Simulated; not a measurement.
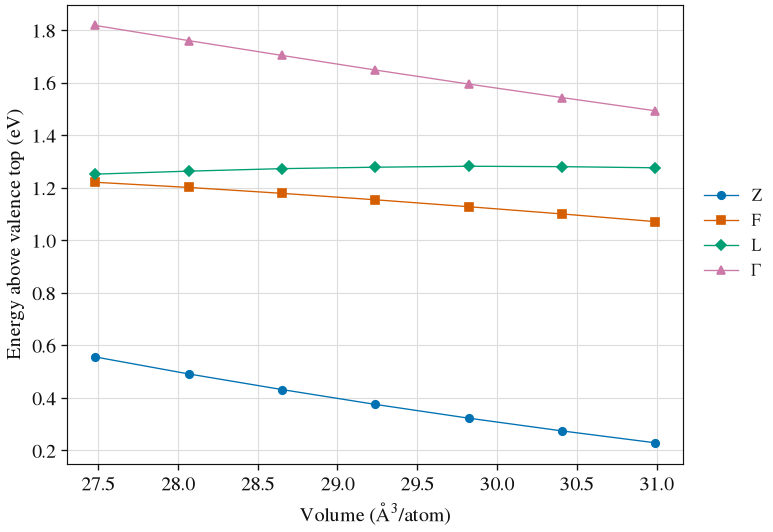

Lowest conduction level at each named k point, counted from the valence-band top at Z. In reduced coordinates of the cell that was run, Z is (0.5, 0.5, 0.5), F is (0.5, 0.5, 0) and L is (0.5, 0, 0).

System: InSe, space group R3m, 4 atoms in the primitive cell. The cell is scaled at fixed shape and fractional positions. At 29.24 Å³/atom, a = 4.000 Å, c = 25.320 Å (hexagonal axes). Method: BLYP with D4 dispersion, built-in PAW, no spin polarisation, no spin-orbit coupling, 8×8×8 k mesh, 420 eV cutoff, Fermi-Dirac smearing of 0.05 eV.

**How does each level move from 27.48 Å³/atom to 30.99 Å³/atom?**

Z falls by 0.33 eV, F falls by 0.15 eV, L rises by 0.03 eV and Γ falls by 0.33 eV.

**What are the deformation potentials dE/d ln V?**

Straight lines against ln V have slopes of −2.7 eV at Z, −1.3 eV at F, +0.2 eV at L and −2.7 eV at Γ.

**Which of these conduction levels is lowest, and does that change?**

The lowest is the one at Z, over the whole range, so among these points the gap stays direct.

The values:
```
       volume  Z (eV)  F (eV)  L (eV)  Γ (eV)  pressure (GPa)
27.48 Å³/atom    0.56    1.22    1.25    1.82             5.9
28.07 Å³/atom    0.49    1.20    1.26    1.76             4.5
28.65 Å³/atom    0.43    1.18    1.27    1.70             3.2
29.24 Å³/atom    0.37    1.15    1.28    1.65             2.0
29.82 Å³/atom    0.32    1.13    1.28    1.59             1.0
30.41 Å³/atom    0.27    1.10    1.28    1.54             0.0
30.99 Å³/atom    0.23    1.07    1.28    1.49            −0.8
```

Spin-orbit coupling is left out, which matters for In and Se. The PAW data sets were made with another functional. LDA, GGA and most meta-GGA functionals understate gaps.

Cost: 7 timed runs behind this (BLYP+D4 single point; inputs of 4 atoms) took 20 to 22 s of wall time each (median 20 s), on 2 threads of Intel Xeon at 2.5 GHz (Skylake/Cascade Lake). Launch command: `dft run input.yaml --threads 2 --pin off --max-ram 5120MiB --backend cpu --events-out ev --progress --plain --runs-dir out`. The hosts were shared, and the program was a development build.
